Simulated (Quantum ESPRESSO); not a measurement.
## TiSi2: 7 runs along one coordinate

System: TiSi2 (Immm, 3 atoms in the cell).
Method: Kohn-Sham DFT of a periodic cell, PBEsol, GBRV 1.5 PBEsol, no spin polarisation (Quantum ESPRESSO 7.5).

The 7 runs differ only in the geometry, by an even scaling of the cell at fixed fractional positions. The structure derives from a Materials Project entry.

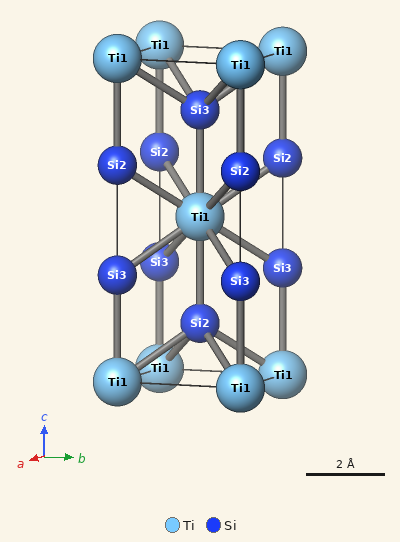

Figure 1. The structure of run 4 (ball-and-stick view of the cell 2 times as large as that of the calculation, set on its symmetry axes, seen slightly off an axis; atoms are numbered from 1 in the order of the input). An atom can appear more than once, as a periodic image.

**The input of run 4**
```
&CONTROL
  calculation = 'scf'
  prefix = 'pwscf'
  outdir = './tmp'
  pseudo_dir = './pseudo'
  tprnfor = .true.
  tstress = .true.
  disk_io = 'low'
/
&SYSTEM
  ibrav = 0
  celldm(1) = 8
  nat = 3
  ntyp = 2
  ecutwfc = 45
  ecutrho = 360
  nbnd = 16
  occupations = 'smearing'
  smearing = 'fd'
  degauss = 0.00367493
/
&ELECTRONS
  conv_thr = 6d-10
  electron_maxstep = 120
  mixing_beta = 0.5
/
ATOMIC_SPECIES
Ti    47.8670 ti_pbesol_v1.4.uspp.F.UPF
Si    28.0850 si_pbesol_v1.uspp.F.UPF
CELL_PARAMETERS alat
 -0.3479155870787   0.4044320987194   0.9949604105240
  0.3479155870787  -0.4044320987194   0.9949604105240
  0.3479155870787   0.4044320987194  -0.9949604105240
ATOMIC_POSITIONS crystal
Ti     0.0000000000    0.0000000000    0.0000000000
Si     0.6700780000    0.6700780000    0.0000000000
Si     0.3299220000    0.3299220000    0.0000000000
K_POINTS automatic
12 12 12 0 0 0
```

**File pp_density.in of run 4**
```
&INPUTPP
  prefix = 'pwscf'
  outdir = './tmp'
  filplot = 'density.dat'
  plot_num = 0
/
&PLOT
  nfile = 1
  filepp(1) = 'density.dat'
  iflag = 3
  output_format = 6
  fileout = 'density.cube'
/
```

**File pp_potential.in of run 4**
```
&INPUTPP
  prefix = 'pwscf'
  outdir = './tmp'
  filplot = 'potential.dat'
  plot_num = 11
/
&PLOT
  nfile = 1
  filepp(1) = 'potential.dat'
  iflag = 3
  output_format = 6
  fileout = 'potential.cube'
/
```

Command:
```bash
OMP_NUM_THREADS=1 mpirun -n 2 pw.x -nk 2 -in pw.in > pw.out
OMP_NUM_THREADS=1 mpirun -n 1 pp.x -in pp_density.in > pp_density.out
OMP_NUM_THREADS=1 mpirun -n 1 pp.x -in pp_potential.in > pp_potential.out
```

Lattice vectors (Å) and fractional positions of run 4:
```
  -1.472872    1.712130    4.212083
   1.472872   -1.712130    4.212083
   1.472872    1.712130   -4.212083
Ti  0.000000  0.000000  0.000000
Si  0.670078  0.670078 -0.000000
Si  0.329922  0.329922 -0.000000
```

Run 2 has the same physical settings and fractional positions; its lattice vectors (Å) are:
```
  -1.452966    1.688990    4.155156
   1.452966   -1.688990    4.155156
   1.452966    1.688990   -4.155156
```

**Results, with one run withheld**

```csv
run,volume per atom (Å³),"free energy per atom, from the lowest run given (meV)",pressure (GPa)
1,13.313,8.33,5.79
2,13.596,?,?
3,13.879,0.00,−0.85
4,14.162,4.03,−3.67
5,14.446,12.78,−6.20
6,14.729,25.76,−8.46
7,15.012,42.53,−10.49
```

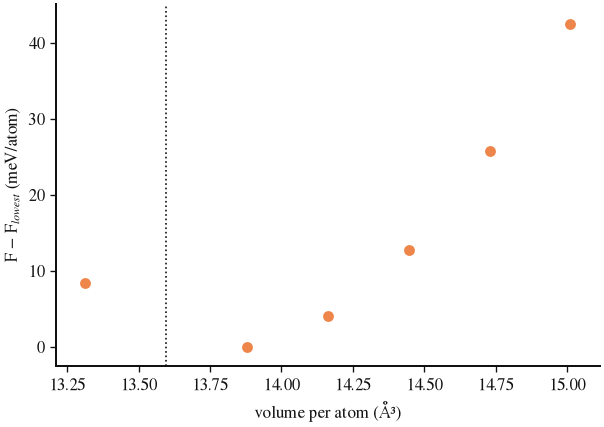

Figure 2. Free energy per atom of the runs given; the dotted line marks run 2.

Fit the runs given and predict run 2.

A cubic polynomial in V^(−2/3) (the Birch–Murnaghan form), fitted to the 6 runs given, misses them by at most 0.01 meV per atom. With x = V^(−2/3) − 0.17023 Å⁻², it reads F = 5.9192 − 3413.8 x + 4.7451e+05 x² + 3.9239e+05 x³ (meV per atom). At run 2 it gives 1.24 meV per atom, and the run itself gives 1.23. The slope of the fit gives a pressure −dF/dV of 2.30 GPa there, and the run prints 2.29 GPa. The fit has its minimum at 13.800 Å³ per atom, where V d²F/dV² gives 149 GPa. Cell shape and fractional positions are held, so this is the stiffness under even scaling; the relaxed bulk modulus wasn't computed.

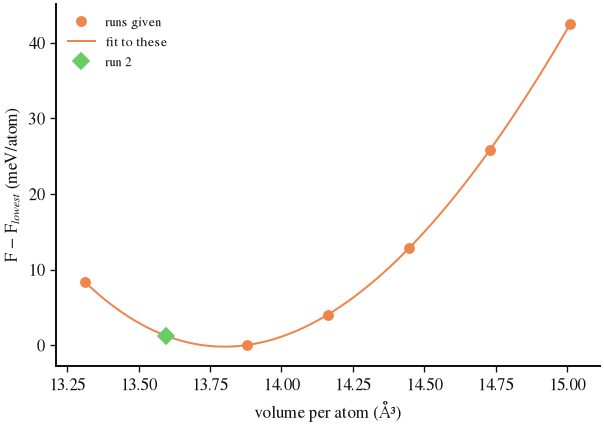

Figure 3. The fit and the withheld run.

**Some lines of the output (run 2)**
```
[...]
     number of k points=   280  Fermi-Dirac smearing, width (Ry)=  0.0037
     total energy              =    -138.34892270 Ry
     total energy              =    -138.36276846 Ry
     total energy              =    -138.37170036 Ry
     total energy              =    -138.37622284 Ry
     total energy              =    -138.37634903 Ry
     total energy              =    -138.37636659 Ry
     total energy              =    -138.37637102 Ry
     total energy              =    -138.37637139 Ry
     the Fermi energy is    12.9142 ev
!    total energy              =    -138.37637139 Ry
     The total energy is F=E-TS. E is the sum of the following terms:
     Computing stress (Cartesian axis) and pressure
          total   stress  (Ry/bohr**3)                   (kbar)     P=       22.88
```

Notes on the run: negative rho.

Timing: 7 timed runs behind this (PBEsol single point; inputs of 3 atoms) took 92 to 97 s of wall time each (median 94 s), on 2 MPI ranks of Arm Neoverse V2. The hosts were shared with other jobs.
